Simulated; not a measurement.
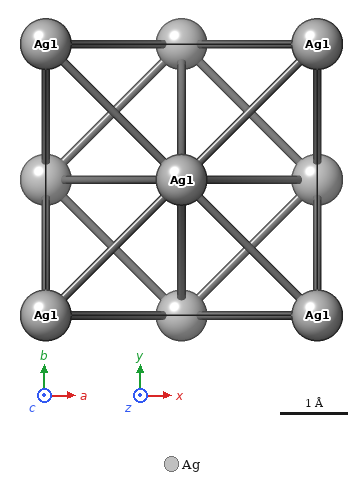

A scan of crystalline Ag (Fm-3m): the cell is strained along y alone, with the atoms kept at their fractional coordinates. x, y and z are the Cartesian axes of the input. The picture shows the reference cell. A ball-and-stick model of the conventional cell (4 times the calculation's cell), seen along the c axis. Lengths and directions refer to the drawn axes.

Theory: DFT r2SCAN, scalar-relativistic, plane waves, PAW. Set-up: plane-wave cutoff 500 eV; k-point mesh 20 × 20 × 20; occupations gaussian; smearing width 0.15 eV; no spin polarisation. Energies (free energies at the smearing named) are counted from the cell as listed in its source, which wasn't relaxed.

```
Ag
1.0
     0.00000    2.04310    2.04310
     2.04310    0.00000    2.04310
     2.04310    2.04310    0.00000
Ag
1
Direct
  0.00000 0.00000 0.00000
```

Give the energy at each point (the strain: −0.0200, −0.0150, −0.0100, −0.0050, 0.0000, 0.0050, 0.0100, 0.0150, 0.0175, 0.0200).

```tsv
strain	energy change (meV/atom)
−0.0200	6.03
−0.0150	3.94
−0.0100	2.25
−0.0050	0.94
0.0000	0.00
0.0050	−0.57
0.0100	−0.78
0.0150	−0.66
0.0175	−0.47
0.0200	−0.20
```

The lowest computed point lies at the strain 0.01 (−0.78 meV/atom). The end points stand at 6.03 meV/atom (−0.02) and −0.20 meV/atom (0.02). The unrelaxed reference is under a pressure of 1.4 GPa, which tilts the curve. The distortion takes the space group from Fm-3m to I4/mmm. At the strain −0.02 the cell of the drawing goes b 4.086 → 4.004 Å.

The computed profile:

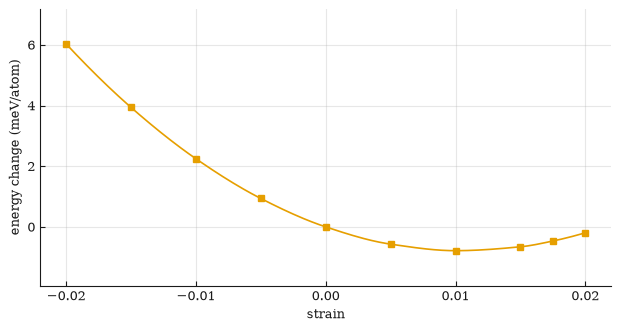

Time and hardware: 10 of the runs behind this (r2SCAN single point) needed 10 to 14 s of wall time each (median 12 s), on one thread of AMD EPYC 7R43 (Zen 3) or Intel Xeon Platinum 8488C (Sapphire Rapids). Launch command: `dft run input.yaml --threads 1 --pin off --max-ram 2560MiB --backend cpu --events-out ev --progress --plain --runs-dir out`. The hosts were shared with other jobs. The program was a development build.
